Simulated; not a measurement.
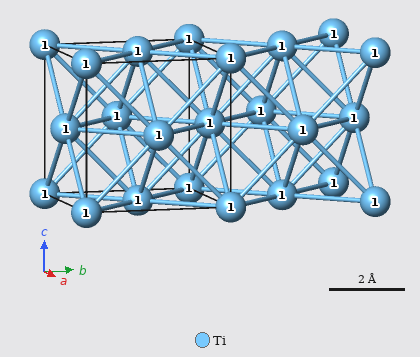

Fig. 1: The starting structure (ball-and-stick view of the cell 4 times as large as that of the calculation, set on its symmetry axes, repeated 1 × 2 × 1, seen slightly off an axis; atoms are numbered from 1 in the order of the input). An atom can appear more than once, as a periodic image. Near neighbours in the periodic cell (some may lie outside the picture): Ti has 12 Ti at 2.87 Å.

**Run report: Ti, geometry relaxation**

The run: geometry relaxation of Ti (Fm-3m, 1 atom in the cell). Method and program: DFT PBE+D3(BJ), scalar-relativistic, plane waves, PAW, no spin polarisation.

The structure derives from an entry of the Crystallography Open Database. Figures and captions count atoms from 1; the log counts them from 0 in places.

Log
```
Engine: dft, x86_64-unknown-linux-gnu
Pseudopotentials: kind: paw
Pseudopotential: Ti, paw, valence charge 12, recommended cutoff 420 eV (normal), Ti.paw
Functional definition: PBE
  parameter kappa = 0.804
  parameter beta = 0.06672455060314922
  exchange = pbe_x(kappa = kappa, mu = beta*pi^2/3)
  correlation = pbe_c(beta = beta)
Crystal: 1 atoms, lattice volume = 16.731 Å³
Basis set: ecut = 420 eV, 331 PW (Γ), exchange–correlation on 40×40×40 points (8 copies of the dense FFT grid, shifted against one another)
Bands: 10, of which v1, the nominal top of the filled ones, is band 6 counted from 1 (5 counted from 0)
Symmetry: 48 space group operations
Space group: Fm-3m (ITA 225), of the structure as read, at distance tolerance 2.6e-5 Å
k-points: 195 of 5832
Non-local potential: Ti, projectors of the file, l = 0: 3, l = 1: 2, l = 2: 3, l = 3: 1
PAW form: soft (Blöchl's): semilocal exchange-correlation on the pseudo side does not see the compensation charge
PAW one-centre angular grid: Ti, 590 points (default); XC on 64 Gauss nodes
Initial density: superposition of atomic densities (neutral atoms: chi_scale 0, normalization atom), corrected by the library's trained network
Initial wavefunctions: pseudopotential atomic-orbital guess
Functional: x = pbe(κ = 0.804, μ = 0.2195149727645171), c = pbe(β = 0.06672455060314922)
SCF iter   1: F=—  HF=-2500.229920 eV  |F-HF|=—  |Δ(HF+E_count)|=         —  Δρ=2.54e-3  dr2=2.76e-4  ethr=1.77e-3  ⟨swp⟩=4.3  Hψ=10157  notcnv=0
preconditioner: auto → none  [metal: Δε(μ)=0.010 eV  Ē_g=4.281 eV  σ=0.100 eV  W_gap=0.06  n_scr=0 (ndim 8)  ℏωp=18.2 eV  f_vac=0.000  D(μ)=1.70/eV (n_scr^D=14)]
SCF iter   2: F=—  HF=-2500.229976 eV  |F-HF|=—  |Δ(HF+E_count)|=   5.56e-5  Δρ=1.28e-3  dr2=6.26e-5  ethr=2.30e-6  ⟨swp⟩=1.9  Hψ=3987  notcnv=0
SCF iter   3: F=—  HF=-2500.230083 eV  |F-HF|=—  |Δ(HF+E_count)|=   1.07e-4  Δρ=1.74e-4  dr2=3.44e-6  ethr=5.21e-7  ⟨swp⟩=2.1  Hψ=2376  notcnv=0
SCF iter   4: F=—  HF=-2500.230082 eV  |F-HF|=—  |Δ(HF+E_count)|=   6.45e-7  Δρ=4.57e-5  dr2=3.23e-7  ethr=2.87e-8  ⟨swp⟩=2.2  Hψ=2997  notcnv=0
iter 5 did not close the SCF: its close was put off for the readings that it lacked (scf_convergence_deferred on its scf_iter line)
SCF iter   5: F=-2500.230082 eV  HF=-2500.230082 eV  |F-HF|=9.74e-10  |Δ(HF+E_count)|=   7.49e-8  Δρ=4.83e-6  dr2=1.02e-9  ethr=2.69e-9  ⟨swp⟩=2.5  Hψ=2756  notcnv=0
SCF iter   6: F=-2500.230082 eV  HF=-2500.230082 eV  |F-HF|=2.07e-10  |Δ(HF+E_count)|=   1.25e-9  Δρ=1.48e-6  dr2=3.07e-10  ethr=8.53e-12  ⟨swp⟩=3.7  Hψ=8456  notcnv=0
SCF 1 converged in 6 iterations: F = -2500.230082 eV  dr2 = 3.07e-10
  greatest PAW one-centre occupation: 0.999 electrons in one spin orbital (limit 2), on the Ti atom at site 0 (counted from 0), in its partial waves of l = 0
relax step   1: F+E_penalty+E_count = -2500.23008227 eV  Δ(F+E_penalty+E_count) = +0.000e0 eV  max|allowed force component| = 0.000e0 eV/Å  Δτ_max = 0.0000 Å  P = -1.872 GPa  Ω = 16.731 Å³  (6 SCF iters, dr2 threshold 1.00e-7 eV, accepted)
Crystal: 1 atoms, lattice volume = 16.256 Å³
Initial density: handed on by an earlier stage of this run
Initial wavefunctions: those handed on with the density
iter 1 solved again at ethr=5.62e-7 eV; its pass at ethr=3.10e-3 eV (dr2=6.75e-5 eV) is discarded
SCF iter   1: F=—  HF=-2500.230865 eV  |F-HF|=—  |Δ(HF+E_count)|=         —  Δρ=6.67e-4  dr2=6.46e-5  ethr=5.62e-7  ⟨swp⟩=1.9  Hψ=13421  notcnv=0
preconditioner: auto → none  [metal: Δε(μ)=0.002 eV  Ē_g=4.405 eV  σ=0.100 eV  W_gap=0.01  n_scr=0 (ndim 8)  ℏωp=18.4 eV  f_vac=0.000  D(μ)=1.64/eV (n_scr^D=14)]
SCF iter   2: F=—  HF=-2500.230883 eV  |F-HF|=—  |Δ(HF+E_count)|=   1.89e-5  Δρ=3.99e-4  dr2=1.18e-5  ethr=5.38e-7  ⟨swp⟩=2.3  Hψ=2914  notcnv=0
SCF iter   3: F=—  HF=-2500.230893 eV  |F-HF|=—  |Δ(HF+E_count)|=   9.87e-6  Δρ=1.13e-4  dr2=8.69e-7  ethr=9.84e-8  ⟨swp⟩=2.0  Hψ=2770  notcnv=0
SCF iter   4: F=-2500.230897 eV  HF=-2500.230897 eV  |F-HF|=1.50e-8  |Δ(HF+E_count)|=   3.60e-6  Δρ=1.44e-5  dr2=2.93e-8  ethr=8.33e-10  ⟨swp⟩=4.9  Hψ=9811  notcnv=0
SCF 2 converged in 4 iterations: F = -2500.230897 eV  dr2 = 2.93e-8
relax step   2: F+E_penalty+E_count = -2500.23089687 eV  Δ(F+E_penalty+E_count) = -8.146e-4 eV  max|allowed force component| = 0.000e0 eV/Å  Δτ_max = 0.0000 Å  P = +1.423 GPa  Ω = 16.256 Å³  energy of the carried Pulay correction = +4.749e-5 eV  (4 SCF iters, dr2 threshold 1.00e-7 eV, accepted)
Crystal: 1 atoms, lattice volume = 16.458 Å³
iter 1 solved again at ethr=7.19e-8 eV; its pass at ethr=3.10e-3 eV (dr2=8.63e-6 eV) is discarded
SCF iter   1: F=—  HF=-2500.231740 eV  |F-HF|=—  |Δ(HF+E_count)|=         —  Δρ=2.88e-4  dr2=1.22e-5  ethr=7.19e-8  ⟨swp⟩=2.0  Hψ=13153  notcnv=0
preconditioner: auto → none  [metal: Δε(μ)=0.006 eV  Ē_g=4.346 eV  σ=0.100 eV  W_gap=0.03  n_scr=0 (ndim 8)  ℏωp=18.3 eV  f_vac=0.000  D(μ)=1.67/eV (n_scr^D=14)]
SCF iter   2: F=—  HF=-2500.231745 eV  |F-HF|=—  |Δ(HF+E_count)|=   5.46e-6  Δρ=1.73e-4  dr2=2.23e-6  ethr=7.19e-8  ⟨swp⟩=2.1  Hψ=2831  notcnv=0
SCF iter   3: F=—  HF=-2500.231747 eV  |F-HF|=—  |Δ(HF+E_count)|=   1.78e-6  Δρ=4.84e-5  dr2=1.76e-7  ethr=1.86e-8  ⟨swp⟩=2.0  Hψ=2799  notcnv=0
SCF iter   4: F=-2500.231748 eV  HF=-2500.231748 eV  |F-HF|=2.92e-9  |Δ(HF+E_count)|=   6.37e-7  Δρ=6.55e-6  dr2=6.36e-9  ethr=8.33e-10  ⟨swp⟩=8.2  Hψ=11477  notcnv=0
SCF 3 converged in 4 iterations: F = -2500.231748 eV  dr2 = 6.36e-9
relax step   3: F+E_penalty+E_count = -2500.23174760 eV  Δ(F+E_penalty+E_count) = -8.507e-4 eV  max|allowed force component| = 0.000e0 eV/Å  Δτ_max = 0.0000 Å  P = -0.027 GPa  Ω = 16.458 Å³  energy of the carried Pulay correction = +2.715e-5 eV  (4 SCF iters, dr2 threshold 1.00e-7 eV, accepted)
Initial wavefunctions: pseudopotential atomic-orbital guess (no wavefunctions were taken with the density)
iter 1 solved again at ethr=2.11e-8 eV; its pass at ethr=3.10e-3 eV (dr2=2.54e-6 eV) is discarded
SCF iter   1: F=—  HF=-2500.231715 eV  |F-HF|=—  |Δ(HF+E_count)|=         —  Δρ=1.84e-5  dr2=1.27e-8  ethr=2.11e-8  ⟨swp⟩=2.2  Hψ=14752  notcnv=0
preconditioner: auto → none  [metal: Δε(μ)=0.006 eV  Ē_g=4.348 eV  σ=0.100 eV  W_gap=0.03  n_scr=0 (ndim 8)  ℏωp=18.3 eV  f_vac=0.000  D(μ)=1.67/eV (n_scr^D=14)]
SCF iter   2: F=—  HF=-2500.231719 eV  |F-HF|=—  |Δ(HF+E_count)|=   3.50e-6  Δρ=8.68e-6  dr2=2.44e-9  ethr=1.06e-10  ⟨swp⟩=2.4  Hψ=3148  notcnv=0
SCF iter   3: F=—  HF=-2500.231719 eV  |F-HF|=—  |Δ(HF+E_count)|=  2.22e-10  Δρ=7.33e-7  dr2=3.20e-11  ethr=2.03e-11  ⟨swp⟩=2.7  Hψ=3048  notcnv=0
SCF iter   4: F=—  HF=-2500.231719 eV  |F-HF|=—  |Δ(HF+E_count)|=  3.55e-11  Δρ=4.75e-7  dr2=3.31e-11  ethr=1.00e-12  ⟨swp⟩=4.9  Hψ=6625  notcnv=0
SCF iter   5: F=-2500.231719 eV  HF=-2500.231719 eV  |F-HF|=4.55e-13  |Δ(HF+E_count)|=  1.27e-11  Δρ=2.58e-8  dr2=9.19e-14  ethr=1.00e-12  ⟨swp⟩=3.3  Hψ=7329  notcnv=0
SCF 4 converged in 5 iterations: F = -2500.231719 eV  dr2 = 9.19e-14
relax step   4: F+E_penalty+E_count = -2500.23171882 eV  Δ(F+E_penalty+E_count) = +2.877e-5 eV  max|allowed force component| = 0.000e0 eV/Å  Δτ_max = 0.0000 Å  P = -0.023 GPa  Ω = 16.458 Å³  stress off target by 2.34e-2 GPa  SCF on the basis re-selected at this cell (its energy is not comparable with the rows above)  (5 SCF iters)
```

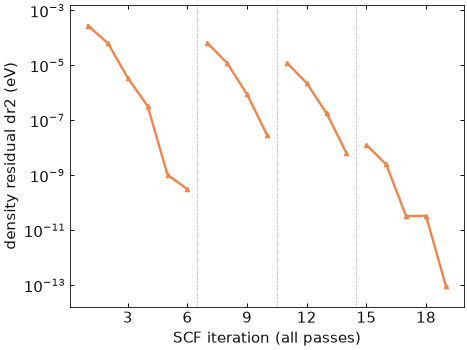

Fig. 2: Convergence of the self-consistent field: density residual dr2 against the SCF iteration. The dotted lines part the SCF passes of the relaxation: geometry steps, rejected trials and re-solves on a re-selected basis. The passes take 6, 4, 4 and 5 iterations.

```
basis re-selected at this cell: Δ(F+E_penalty+E_count) = +2.877e-5 eV, ΔP = +0.003 GPa vs the last step (what re-selecting the basis moved, of the pressure what is left beyond the Pulay correction that the steps carried, after the strain that the cell walked since its last selection, with what the two solves' SCF thresholds leave and, on support functions, any second-order correction that the steps lacked; it is no measure of the basis error at this ecutwfc). This SCF's stress stands 2.34e-2 GPa from its target on what of the cell is left free (relax.cell.stress_tol is 5.00e-2 GPa) and its largest allowed force component is 0.00e0 eV/Å (relax.f_tol is 5.00e-3 eV/Å): within both
SCF converged after 5 iterations
Free energy (F): -2500.231719 eV
Harris-Foulkes:  -2500.231719 eV  (|F-HF|=4.55e-13)
Internal energy: -2500.223373 eV  (E = F + TS)
E sigma→0 (E₀):  -2500.227546 eV
Entropy (-TS):   -0.008346 eV (-8.346 meV/atom)
Fermi energy:    14.136964 eV
--- Per-component energies (eV) ---
  E_band       = -146.037954
  E_kinetic    = 274.006919
  E_local      = -783.259716  (includes V_loc(G=0)·N_el)
  E_nonlocal   = 8.287623
  E_hartree    = 324.415984
  E_xc         = -97.918950
  E_vxc        = -122.553380  (∫ρ·V_xc dr)
  E_paw        = -1047.869934  (= ΣΔE_a)
  E_vpaw       = -171.351491  (= ΣTr[D̂ρ^β])
  E_aug_tail   = 0.000113  (compensation charges beyond the density's cutoff)
  E_ewald      = -1177.248759
  E_disp       = -0.636653  (pairwise vdW)
  E_smearing   = -0.008346  (= −TS)
  E_closure    = 0.000000  (closes the sum)
  Σ components = -2500.231719   (vs F -2500.231719, Δ=0.00e0)
--- Forces (eV/Å), atoms counted from 1 ---
  atom   1  Ti    -0.00000000    -0.00000000     0.00000000
  max |Σ_I F_I| component: 3.08e-32 eV/Å
--- Stress (GPa, compression-positive) ---
       -0.023391       0.000000      -0.000000
        0.000000      -0.023391       0.000000
       -0.000000       0.000000      -0.023391
  P = ⅓ Tr σ = -0.0234 GPa (-0.234 kbar)
--- Band table (eV; the first three rows and the last of 195) ---
  k-point 0: bands = ["-42.4345", "-18.2437", "-18.2437", "-18.2437", "7.9498", "15.0472", "15.0472", "15.0472", "16.8096", "16.8096"]
  k-point 1: bands = ["-42.4299", "-18.2688", "-18.2467", "-18.2467", "8.0550", "14.9798", "15.0865", "15.0865", "16.7833", "16.7833"]
  k-point 2: bands = ["-42.4167", "-18.3408", "-18.2556", "-18.2556", "8.3627", "14.7965", "15.1886", "15.1886", "16.7240", "16.7240"]
  k-point 194: bands = ["-42.2305", "-18.7989", "-18.7181", "-18.5350", "12.4400", "13.4348", "14.0654", "16.4604", "18.2672", "22.4311"]
--- Relaxed structure (3 steps of the walk, 3 accepted, 1 SCFs on fresh bases) ---
  F+E_penalty+E_count = -2500.23171882 eV   max|allowed force component| = 0.000e0 eV/Å   (the final SCF, on the basis selected at the relaxed cell)
  cell:  # Å, volume = 16.4576 Å³
    - [-3.8215290246716934e-35, 2.0188885029102943, 2.0188885029102943]
    - [2.0188885029102943, 9.71305293770722e-35, 2.0188885029102943]
    - [2.0188885029102943, 2.0188885029102943, -1.4489964218546833e-34]
  atoms:
    - { symbol: Ti, position: [0.0, 0.0, 0.0] }
```

Trajectory as extended XYZ (Å, eV, eV/Å), 4 frames, from step=1 to step=4
```
1
Lattice="0.0000 2.0300 2.0300 2.0300 0.0000 2.0300 2.0300 2.0300 0.0000" Properties=species:S:1:pos:R:3:forces:R:3 step=1 energy=-2500.23008 pressure_GPa=-1.87
Ti    0.0000    0.0000    0.0000    0.0000   0.0000   0.0000
1
Lattice="0.0000 2.0106 2.0106 2.0106 0.0000 2.0106 2.0106 2.0106 0.0000" Properties=species:S:1:pos:R:3:forces:R:3 step=2 energy=-2500.23090 pressure_GPa=1.42
Ti    0.0000    0.0000    0.0000    0.0000   0.0000   0.0000
1
Lattice="0.0000 2.0189 2.0189 2.0189 0.0000 2.0189 2.0189 2.0189 0.0000" Properties=species:S:1:pos:R:3:forces:R:3 step=3 energy=-2500.23175 pressure_GPa=-0.03
Ti    0.0000    0.0000    0.0000    0.0000   0.0000   0.0000
1
Lattice="0.0000 2.0189 2.0189 2.0189 0.0000 2.0189 2.0189 2.0189 0.0000" Properties=species:S:1:pos:R:3:forces:R:3 step=4 energy=-2500.23172 pressure_GPa=-0.02
Ti    0.0000    0.0000    0.0000    0.0000   0.0000   0.0000
```

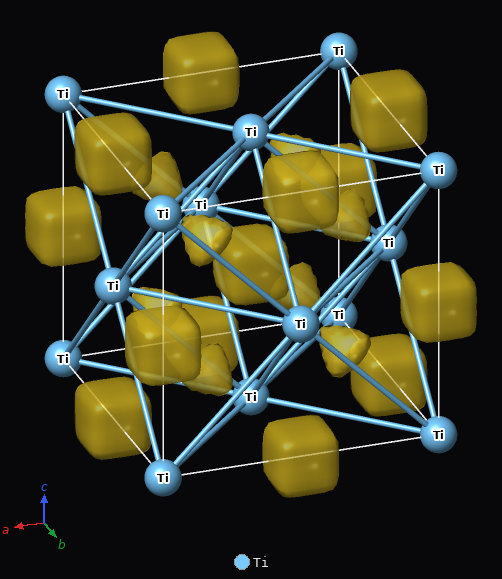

Fig. 3: Isosurface of the electron localisation function at 0.55 (yellow), seen at an oblique angle. Only the valence region is drawn (cores and ρ < 0.01 e/Å³ removed). Sticks mark near contacts. The outline is the cell set on symmetry axes. Values along some short contacts: Ti–Ti (2.86 Å): the ELF is about 0.20 at the midpoint; no shared electron pair. In a PAW calculation such maps are meaningful between the atoms, not at the nuclei.

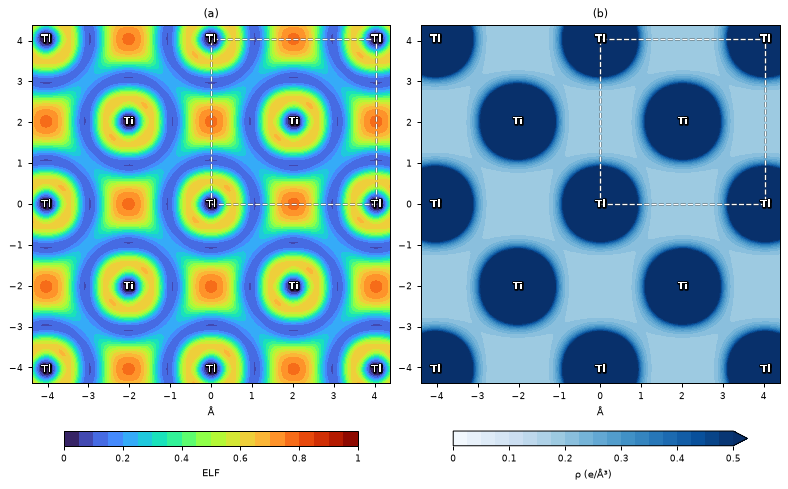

Fig. 4: (a) electron localisation function; (b) valence charge density (pseudo) on the (001) plane of the conventional cell. Atoms in the plane: Ti. Ti–Ti (2.86 Å): ρ is about 0.2 e/Å³ halfway; the ELF is about 0.20 at the midpoint; no localised pair between them. Away from the nuclei the density in this plane falls to 0.18 e/Å³ at its lowest.The strong features right at Ti lie inside the PAW spheres (semicore, d or f shells) and say nothing about bonding.

The run was set up as follows.

Input
```yaml
crystal:
  lattice:
    - [0.0, 2.03, 2.03]
    - [2.03, 0.0, 2.03]
    - [2.03, 2.03, 0.0]
  atoms:
    - { symbol: Ti, position: [0.0, 0.0, 0.0] }
basis:
  ecutwfc: 420
kpoints:
  mp_grid: { grid: [18, 18, 18] }
hamiltonian:
  xc: pbe
  dispersion: d3bj
scf:
  occupations: { method: gaussian, width: 0.1 }
output:
  forces: true
  stress: true
  eigenvalues: true
  write_density: true
  write_potential: true
  elf: true
  volumetric_format: npy
relax:
  adjacent_minimum: "off"
  f_tol: 0.005
  max_steps: 80
  cell: { stress_tol: 0.05 }
```

Command:
```bash
dft run input.yaml --threads 4 --pin off --max-ram 10240MiB --backend cpu --events-out ev --progress --plain --runs-dir out
```

Key numbers

| quantity | value |
| --- | --- |
| outcome | converged |
| space group (tolerance 0.01 Å) | Fm-3m (225) |
| electrons treated | 12 |
| free energy | −2500.2317 eV |
| Fermi energy | 14.137 eV |
| gap on the k-point mesh | none (metallic) |
| pressure | −0.02 GPa |
| final volume | 16.46 Å³ |
| largest force (length of the vector) at the end | under 0.001 eV/Å |
| final cell | a = 2.855 Å, b = 2.855 Å, c = 2.855 Å, α = 60.00°, β = 60.00°, γ = 60.00° |
| hardware | 4 threads of Intel Xeon (Granite Rapids), 32 GiB of memory available, shared host |
| wall time | 1.8 s (CPU time 5.4 s) |
| peak memory | 0.39 GiB |
